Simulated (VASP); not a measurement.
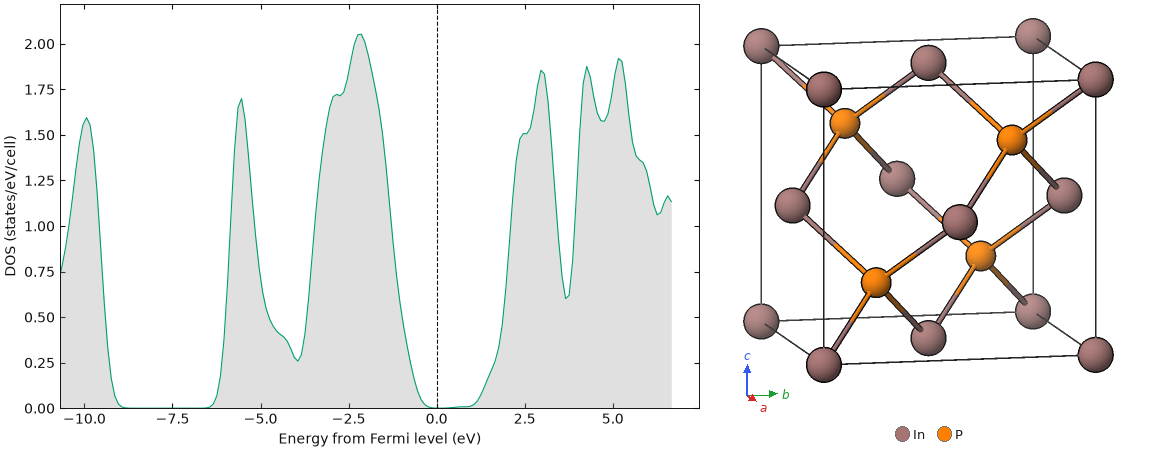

Density of states, beside the structure. Energies are counted from the Fermi level, put mid-gap where there is a gap. The DOS curve is built from the levels of the k mesh with Gaussians 0.55 eV wide, which also blur the band edges; ripples of that width can come from the mesh.

Structure: zincblende InP, space group F-43m, 2 atoms in the primitive cell; cubic a = 5.958 Å.

Computed with VASP 6.6.1: TB-mBJ, VASP PAW PBE potentials, release 64 (In_d, P), no spin polarisation, no spin-orbit coupling, 8×8×8 k mesh, 520 eV cutoff, Gaussian smearing of 0.03 eV.

Question: Is there a gap at the Fermi level, and how wide?

Answer: There is a gap; over the k points computed it is 1.39 eV (direct to within 0.02 eV).

The PAW data sets were made with another functional. Spin-orbit coupling is left out, which matters for In. This is a model potential built to give gaps, with no total energy. The cell was relaxed beforehand with PBE.

Run time: the TB-mBJ band structure behind this (2 atoms in its input) needed 63 s of wall time on one MPI rank of Intel Xeon 6975P-C (Granite Rapids). The command was `mpirun -np 1 vasp_std > vasp.out`. The host was shared with other jobs.
